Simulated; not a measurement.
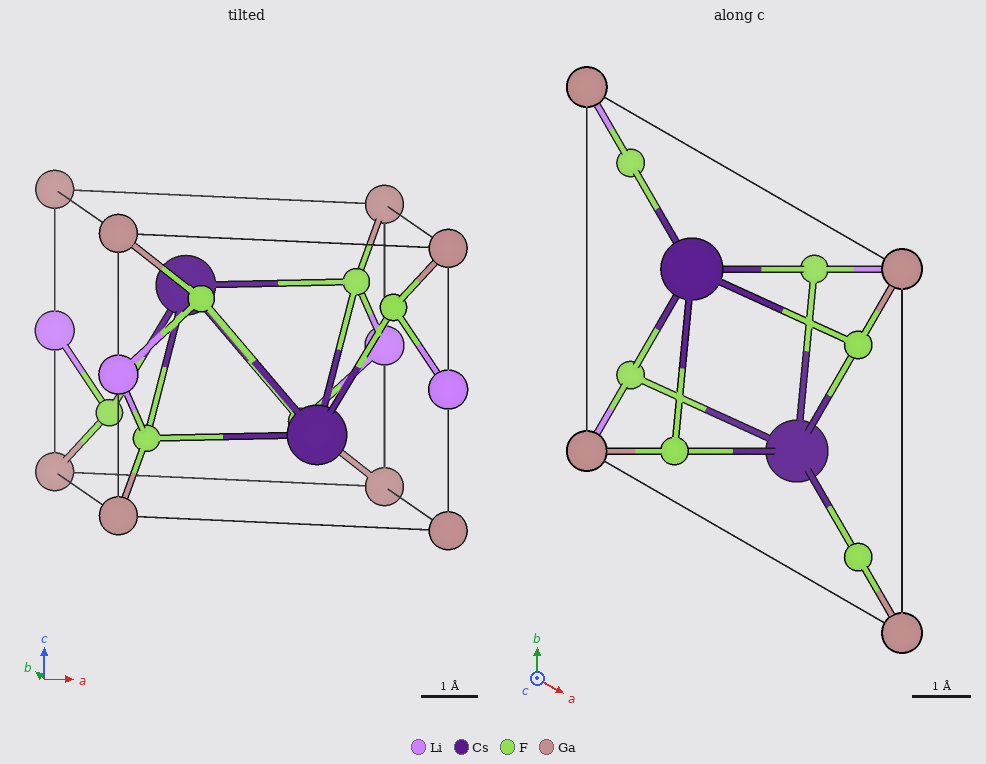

Structure drawing (ball-and-stick), viewed slightly off an axis and along the c axis. Thin lines show the conventional unit cell, with boundary atoms drawn in all their periodic places. Cell: a = 6.32 Å, b = 6.32 Å, c = 5.14 Å, α = 90.00°, β = 90.00°, γ = 120.00°.

Provenance: a structure as deposited in the Crystallography Open Database, scaled to 103.5 % of the listed volume; not relaxed. It went into a calculation with the program.

> In words:

The solid is Cs2LiGaF6. The lattice is primitive hexagonal and the space group P-3m1 (No. 164). Atoms per cell: 10 (2 Cs, 1 Li, 1 Ga, 6 F). Li sits among six F in a distorted octahedral arrangement at about 2.0 Å. Cs bonds to twelve F in a distorted anticuboctahedral arrangement at about 3.2 to 3.4 Å. Around each F lie four Cs, one Li and one Ga in a distorted octahedral arrangement (about 3.2 to 3.4 Å to Cs, 2.0 Å to Li, 2.0 Å to Ga). Each Ga atom is coordinated by six F in a distorted octahedral arrangement at about 2.0 Å. With all bonds counted the structure is a three-dimensional framework. Leaving out the bonds to Cs and Li, what remains is separate GaF6 groups.

Calculation details: unnamed code, DFT, PAW plane waves, HSE06; a kinetic-energy cutoff of 420 eV, k-points about 0.57 Å⁻¹ apart, Methfessel-Paxton smearing of 0.14 eV, no spin polarisation.

> What is the band gap, if any?

An insulator at this level, with a gap of 8.26 eV on the k-mesh.

> What does a Bader analysis give?

Cs +0.94 e; Li +0.91 e; Ga +2.15 e; F -0.82 e.

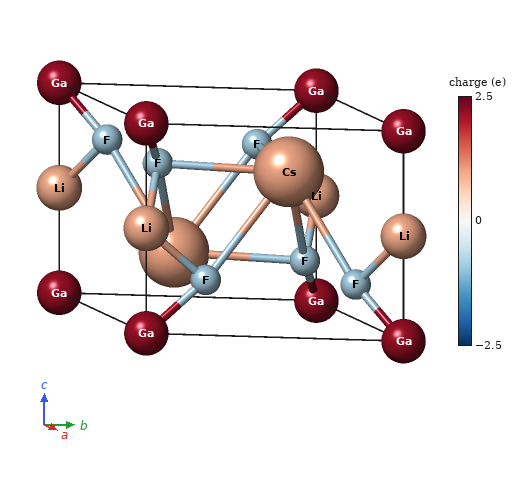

The atoms coloured by those charges. The run's cell of 10 atoms is drawn, so axes and origin can differ from the first picture.

> Does the calculation find this structure at rest?

No. The largest force is 0.84 eV/Å, on F. The pressure is -2.6 GPa, so the cell would contract.

Cost: the run behind this (10 atoms in its input) needed 87 s of wall time on 2 threads (processor not recorded). The program was a development build.
